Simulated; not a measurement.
# Single-point calculation of Al16BO24 (part 2 of 2)

Continued. System: Al16BO24 (defect cell, 41 atoms in the cell). Method: DFT PBE, scalar-relativistic, plane waves, PAW, spin-polarised; cutoff 420 eV, 2×2×2 k-mesh, Gaussian smearing of 0.05 eV, collinear spins. The structure derives from a Materials Project entry.

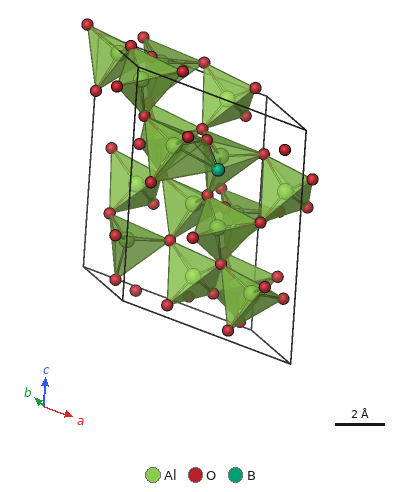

**Figure 1.** The input geometry (polyhedral view of the cell of the calculation, seen slightly off an axis; polyhedra are completed across the faces of the cell). An atom can appear more than once, as a periodic image.

Output, continued:
```
--- Forces (eV/Å), atoms counted from 1 ---
  atom   1  Al     0.00655431    -0.00301952     0.00112232
  atom   2  Al     0.00236453     0.00089126     0.00551568
  atom   3  Al     0.00524605    -0.00232829    -0.00469236
  atom   4  Al     0.00285813     0.00469625    -0.00181368
  atom   5  Al    -0.00646096    -0.00656549    -0.00087149
  atom   6  Al    -0.00300804     0.00210692     0.00505835
  atom   7  Al    -0.00616880    -0.00551499    -0.00210889
  atom   8  Al     0.00133586     0.00486808    -0.00110415
  atom   9  Al    -0.00125993     0.00399685    -0.00283030
  atom  10  Al     0.00970851    -0.00332540     0.00134814
  atom  11  Al    -0.00734893    -0.00402001     0.00398348
  atom  12  Al     0.00166437     0.00060465    -0.00202480
  atom  13  Al     0.00133712     0.00258653    -0.00438290
  atom  14  Al    -0.00808269    -0.00153345     0.00361972
  atom  15  Al    -0.00120630     0.00032732     0.00566572
  atom  16  Al    -0.00158621     0.00016119    -0.00204827
  atom  17  O      0.00606730     0.00171922    -0.00653376
  atom  18  O     -0.00026875     0.00005972    -0.00076378
  atom  19  O     -0.00223478     0.00404266    -0.00123910
  atom  20  O      0.00001484    -0.00283573     0.00213945
  atom  21  O     -0.00704701    -0.00120562    -0.00033027
  atom  22  O      0.00069450     0.00129458    -0.00041938
  atom  23  O     -0.00394584    -0.00432309    -0.00323648
  atom  24  O     -0.00128502    -0.00405466     0.00153653
  atom  25  O      0.00177734     0.00344001    -0.00003049
  atom  26  O     -0.00032800     0.00010184    -0.00070493
  atom  27  O      0.00014891     0.00129666    -0.00070538
  atom  28  O      0.00167355    -0.00348173    -0.00036835
  atom  29  O      0.00161520    -0.00290137     0.00356589
  atom  30  O     -0.00331545     0.00635508     0.00156010
  atom  31  O     -0.00009544     0.00093724    -0.00094355
  atom  32  O      0.00088605    -0.00194623    -0.00199918
  atom  33  O     -0.00105728    -0.00127718     0.00336108
  atom  34  O      0.00188867     0.00635360    -0.00393267
  atom  35  O      0.00016925     0.00247282    -0.00028268
  atom  36  O     -0.00104839    -0.00288397    -0.00157142
  atom  37  O     -0.00586891    -0.00018696     0.00149010
  atom  38  O      0.00113287    -0.00234347     0.00494054
  atom  39  O      0.00085141    -0.00033886    -0.00265004
  atom  40  O      0.00050694    -0.00173139    -0.00305894
  atom  41  B      0.01312201     0.00751134     0.00574957
  max |Σ_I F_I| component: 9.45e-6 eV/Å
--- Band table (eV; the first three rows and the last of 16) ---
  k-point 0 ↑: bands = ["-16.6307", "-15.5804", "-15.1440", "-15.0951", "-15.0721", "-15.0339", "-14.9997", "-14.9108", "-14.6114", "-14.5188", "-14.4935", "-14.4927", "-14.4422", "-14.4052", "-14.3738", "-14.2333", "-14.2021", "-12.9494", "-12.8812", "-12.8610", "-12.8164", "-12.7760", "-12.7473", "-12.6983", "-3.7027", "-3.4021", "-3.1104", "-3.0222", "-2.8624", "-2.8206", "-2.7609", "-2.7102", "-2.4777", "-2.4017", "-2.4001", "-1.9813", "-1.8434", "-1.7063", "-1.6513", "-1.5780", "-1.5336", "-1.4512", "-1.4230", "-1.3606", "-1.2967", "-1.2190", "-1.1037", "-0.9984", "-0.6686", "-0.6486", "-0.4215", "-0.4206", "-0.2934", "-0.2613", "-0.2376", "-0.1789", "-0.0950", "-0.0673", "-0.0153", "0.0571", "0.0829", "0.2117", "0.2629", "0.3835", "0.4388", "0.4739", "0.4753", "0.5475", "0.6842", "0.7045", "0.9651", "1.0287", "1.0553", "1.1865", "1.3293", "1.3324", "1.3983", "1.4043", "1.5113", "1.5766", "1.5935", "1.7997", "2.1443", "2.1875", "2.2441", "2.2948", "2.3527", "2.4639", "2.5322", "2.5696", "2.6571", "2.6956", "2.7417", "2.8171", "2.8752", "2.9466", "3.6638", "5.7590", "7.4479", "7.6239", "9.5161", "9.8441", "10.3795", "10.5400", "10.6804", "10.7711", "10.9104", "11.0366", "11.1152", "11.3016", "11.4224", "11.6219", "11.6386", "11.7097", "11.8125", "11.8741", "11.9830", "12.0792", "12.1761", "12.2550", "12.4200", "12.4461", "12.6511", "12.7719", "12.8975", "12.9627", "13.0110", "13.2067", "13.2853", "13.4505", "13.4695", "13.4914", "13.6942", "13.8275", "13.9942", "14.0044", "14.1561", "14.2359", "14.2655", "14.4470"]
  k-point 1 ↑: bands = ["-16.6303", "-15.4764", "-15.3959", "-15.1952", "-15.1325", "-14.7991", "-14.7614", "-14.7209", "-14.7096", "-14.6705", "-14.6082", "-14.5698", "-14.4448", "-14.4066", "-14.3125", "-14.2439", "-14.1649", "-12.9490", "-12.8795", "-12.8595", "-12.8129", "-12.7785", "-12.7497", "-12.6986", "-3.7034", "-3.3419", "-2.9617", "-2.8884", "-2.8214", "-2.7184", "-2.7125", "-2.7030", "-2.5675", "-2.4602", "-2.4538", "-2.4095", "-2.3401", "-1.9901", "-1.7030", "-1.6078", "-1.5859", "-1.5441", "-1.1857", "-1.1468", "-0.8719", "-0.8289", "-0.8074", "-0.7634", "-0.7088", "-0.6492", "-0.6250", "-0.5953", "-0.4459", "-0.3483", "-0.2874", "-0.2107", "-0.0768", "0.0947", "0.1335", "0.1667", "0.1672", "0.2156", "0.2510", "0.2648", "0.3433", "0.3791", "0.4001", "0.5085", "0.6797", "0.8175", "1.0124", "1.0403", "1.1164", "1.2289", "1.3056", "1.3188", "1.3638", "1.4178", "1.4272", "1.4577", "1.5218", "1.7453", "2.1363", "2.1922", "2.2514", "2.2854", "2.3635", "2.4888", "2.5096", "2.5912", "2.6127", "2.6994", "2.7731", "2.8015", "2.8064", "2.9439", "3.7552", "5.7602", "7.3743", "8.2240", "8.4894", "10.2538", "10.3208", "10.4153", "10.9836", "11.0480", "11.0841", "11.1190", "11.3224", "11.3441", "11.3802", "11.4519", "11.5258", "11.6472", "11.7512", "11.8890", "12.0104", "12.0284", "12.1219", "12.2398", "12.3485", "12.4444", "12.6378", "12.6988", "12.8950", "13.0355", "13.0509", "13.0772", "13.1740", "13.4433", "13.5020", "13.5962", "13.6759", "13.7110", "13.8279", "13.9004", "13.9559", "14.1827", "14.3428", "14.3770"]
  k-point 2 ↑: bands = ["-16.6260", "-15.4564", "-15.4088", "-15.1659", "-15.1342", "-14.8389", "-14.8214", "-14.7563", "-14.7329", "-14.6117", "-14.6049", "-14.4863", "-14.4807", "-14.3769", "-14.3744", "-14.1927", "-14.1869", "-12.9377", "-12.8754", "-12.8538", "-12.8138", "-12.7797", "-12.7457", "-12.7037", "-3.7435", "-3.3262", "-2.9983", "-2.9746", "-2.8958", "-2.7527", "-2.6496", "-2.6390", "-2.5658", "-2.5224", "-2.4427", "-2.2147", "-2.1453", "-2.0857", "-1.9554", "-1.7317", "-1.4127", "-1.2588", "-1.2115", "-1.0868", "-0.9482", "-0.8588", "-0.7772", "-0.7622", "-0.6617", "-0.6262", "-0.4800", "-0.4435", "-0.4087", "-0.3790", "-0.2928", "-0.2027", "-0.1556", "-0.0945", "-0.0638", "0.0543", "0.0882", "0.1855", "0.2146", "0.2505", "0.3240", "0.4630", "0.6267", "0.6935", "0.8186", "0.8698", "0.9397", "0.9530", "1.0015", "1.0551", "1.0725", "1.0825", "1.2410", "1.3147", "1.4455", "1.4598", "1.5617", "1.6260", "2.2672", "2.3698", "2.3868", "2.4648", "2.4993", "2.5087", "2.5146", "2.5957", "2.6556", "2.6946", "2.7292", "2.7850", "2.8279", "2.8616", "3.7517", "5.7266", "7.5059", "8.7035", "8.9401", "9.6445", "9.9725", "10.2210", "10.7302", "11.0194", "11.1443", "11.2286", "11.3110", "11.3668", "11.3963", "11.4634", "11.5525", "11.6922", "11.7441", "11.8945", "11.9764", "12.0205", "12.0570", "12.1417", "12.2827", "12.3680", "12.5463", "12.6424", "12.7191", "12.8539", "13.0151", "13.0406", "13.2230", "13.2879", "13.4596", "13.7294", "13.8485", "14.0089", "14.0479", "14.1282", "14.2853", "14.3811", "14.4400", "14.5096"]
  k-point 7 ↓: bands = ["-16.4566", "-15.5366", "-15.1227", "-15.1157", "-15.0518", "-15.0211", "-14.9942", "-14.9519", "-14.5734", "-14.5288", "-14.4995", "-14.4557", "-14.4210", "-14.4189", "-14.3443", "-14.2209", "-14.2064", "-12.9536", "-12.8752", "-12.8633", "-12.7993", "-12.7822", "-12.7291", "-12.6918", "-3.6263", "-3.3732", "-3.2220", "-2.8874", "-2.8643", "-2.7516", "-2.5632", "-2.4666", "-2.4115", "-2.2724", "-2.2270", "-1.9294", "-1.6916", "-1.6821", "-1.6042", "-1.5180", "-1.4328", "-1.4137", "-1.3408", "-1.2853", "-1.2742", "-1.2441", "-1.0067", "-0.8308", "-0.7915", "-0.7483", "-0.7321", "-0.4630", "-0.3697", "-0.3584", "-0.3438", "-0.2673", "-0.1494", "-0.1173", "-0.0396", "0.0646", "0.1724", "0.2167", "0.2347", "0.3320", "0.3816", "0.4795", "0.5519", "0.5577", "0.6473", "0.8184", "0.9665", "1.1006", "1.1307", "1.1525", "1.2348", "1.2977", "1.3615", "1.4113", "1.4470", "1.5527", "1.7911", "1.9498", "2.0815", "2.2735", "2.3176", "2.3268", "2.4420", "2.4467", "2.5101", "2.5853", "2.6767", "2.7082", "2.7629", "2.8282", "2.8340", "2.9021", "4.1846", "6.9785", "7.7442", "9.3039", "9.4232", "9.7049", "9.8229", "9.8930", "10.5453", "10.5749", "10.7900", "10.9179", "11.0886", "11.1161", "11.3546", "11.6932", "11.8406", "11.8489", "11.9619", "11.9754", "12.0205", "12.0788", "12.1505", "12.1796", "12.3708", "12.3975", "12.5158", "12.6197", "12.7930", "12.8083", "12.9228", "13.4329", "13.5994", "13.6142", "13.6322", "13.8369", "13.9985", "14.1027", "14.1414", "14.1806", "14.1876", "14.2256", "14.4031", "14.5168"]
--- Löwdin populations: 41 sites ---
  site symbol       q [e]    m [muB]
     0     Al      1.6082     0.0009
     1     Al      1.6090     0.0001
     2     Al      1.6515     0.0067
     3     Al      1.6140     0.0004
     4     Al      1.6082     0.0009
     5     Al      1.6090     0.0001
     6     Al      1.6515     0.0068
     7     Al      1.6140     0.0004
     8     Al      1.6071     0.0015
     9     Al      1.6093     0.0027
    10     Al      1.6777     0.0580
    11     Al      1.6074     0.0004
    12     Al      1.6071     0.0016
    13     Al      1.6093     0.0027
    14     Al      1.6778     0.0581
    15     Al      1.6074     0.0004
    16      O      6.5080     0.1004
    17      O      6.8766     0.0001
    18      O      6.8759     0.0005
    19      O      6.8772     0.0019
    20      O      6.8473     0.0162
    21      O      6.8572     0.0009
    22      O      6.8490     0.0209
    23      O      6.8555     0.0001
    24      O      6.8473     0.0162
    25      O      6.8572     0.0009
    26      O      6.8490     0.0209
    27      O      6.8555     0.0001
    28      O      6.8566     0.0001
    29      O      6.8560     0.0174
    30      O      6.8535     0.0026
    31      O      6.8518     0.0002
    32      O      6.8566     0.0001
    33      O      6.8560     0.0174
    34      O      6.8535     0.0026
    35      O      6.8518     0.0002
    36      O      6.8758    -0.0006
    37      O      6.8610    -0.0040
    38      O      6.8834    -0.0000
    39      O      6.8783    -0.0000
    40      B      3.0933     0.6119
  spilling = 0.008453 (of n_electrons = 195.000000)
--- Bader charges: 41 sites ---
  site symbol  charge [e]  shift [e]    m [muB]
     0     Al      2.5336     0.0023    -0.0001
     1     Al      2.5315     0.0023     0.0000
     2     Al      2.5258     0.0022     0.0030
     3     Al      2.5321     0.0024     0.0001
     4     Al      2.5336     0.0023    -0.0001
     5     Al      2.5315     0.0023     0.0000
     6     Al      2.5257     0.0022     0.0030
     7     Al      2.5321     0.0024     0.0001
     8     Al      2.5312     0.0023     0.0008
     9     Al      2.5310     0.0025     0.0020
    10     Al      2.5147     0.0019     0.0237
    11     Al      2.5316     0.0023     0.0000
    12     Al      2.5311     0.0023     0.0008
    13     Al      2.5310     0.0025     0.0020
    14     Al      2.5146     0.0019     0.0237
    15     Al      2.5315     0.0023     0.0000
    16      O     -1.7358     0.0007     0.1823
    17      O     -1.6567     0.0021     0.0002
    18      O     -1.6592     0.0021     0.0003
    19      O     -1.6549     0.0022     0.0024
    20      O     -1.7119     0.0013     0.0295
    21      O     -1.7034     0.0013     0.0014
    22      O     -1.7128     0.0014     0.0326
    23      O     -1.7041     0.0012     0.0001
    24      O     -1.7117     0.0013     0.0296
    25      O     -1.7034     0.0013     0.0014
    26      O     -1.7129     0.0014     0.0326
    27      O     -1.7041     0.0012     0.0001
    28      O     -1.7039     0.0013     0.0006
    29      O     -1.7140     0.0014     0.0259
    30      O     -1.7003     0.0014     0.0041
    31      O     -1.6997     0.0012     0.0002
    32      O     -1.7039     0.0013     0.0006
    33      O     -1.7140     0.0014     0.0259
    34      O     -1.7002     0.0014     0.0041
    35      O     -1.6997     0.0012     0.0002
    36      O     -1.6568     0.0021     0.0002
    37      O     -1.6485     0.0021    -0.0037
    38      O     -1.6546     0.0021     0.0002
    39      O     -1.6559     0.0021     0.0000
    40      B      0.1597     0.0002     0.5702
  estimated error of the sums over rays = 5.1e-4 e
```

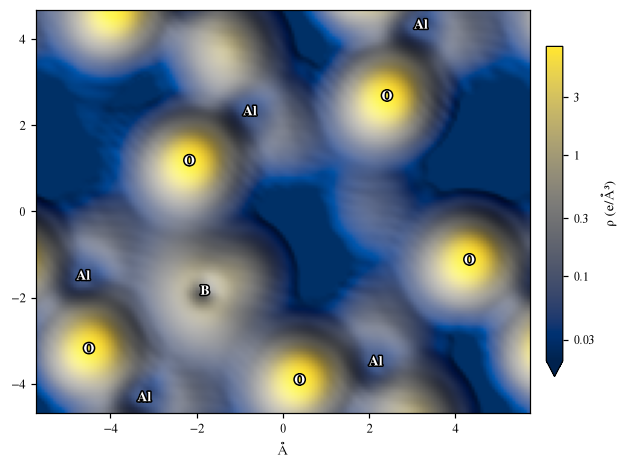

**Figure 2.** Valence electron density on the (11̄0) plane of the calculation cell. Atoms in the plane: Al, O and B. Al–O (1.70 Å): the density is about 0.88 e/Å³ at the midpoint. Al–O (1.83 Å): ρ is about 0.67 e/Å³ halfway. Away from the nuclei the density in this plane falls to 0.003 e/Å³ at its lowest. The plotted fields are those of the smooth pseudo-waves, so they aren't physical inside the PAW spheres.

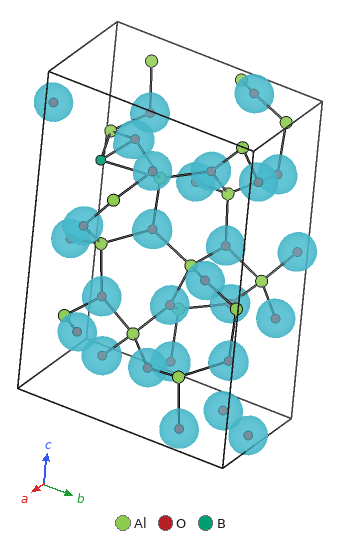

**Figure 3.** Isosurface of the valence pseudo-density at 1.5 e/Å³ (cyan), seen slightly off an axis. Sticks mark near contacts. The outline is the calculation cell. At this value the density breaks into separate islands; it holds about 50 % of the electrons treated as valence. It is pinched off along the Al–O (1.68 Å), Al–B (2.22 Å) and Al–O (1.78 Å) contacts. On the grid the lowest density along these lines, outside the cores, is 1.7 e/Å³ (B–O, 1.39 Å), 0.71 e/Å³ (Al–O, 1.68 Å), 0.31 e/Å³ (Al–B, 2.22 Å) and 0.6 e/Å³ (Al–O, 1.78 Å).

Key numbers:

| quantity | value |
| --- | --- |
| outcome | converged |
| electrons treated | 195 |
| free energy | −22427.6985 eV |
| Fermi energy | 6.365 eV |
| gap on the k-point mesh | 1.21 eV |
| net moment of the cell | 1.00 μB |
| integrated absolute moment | 1.08 μB |
| largest force (length of the vector) | 0.016 eV/Å |
| hardware | 4 threads of Intel Xeon (Granite Rapids), 32 GiB of memory available, shared host |
| wall time | 2 min (CPU time 7.8 min) |
| peak memory | 2.2 GiB |
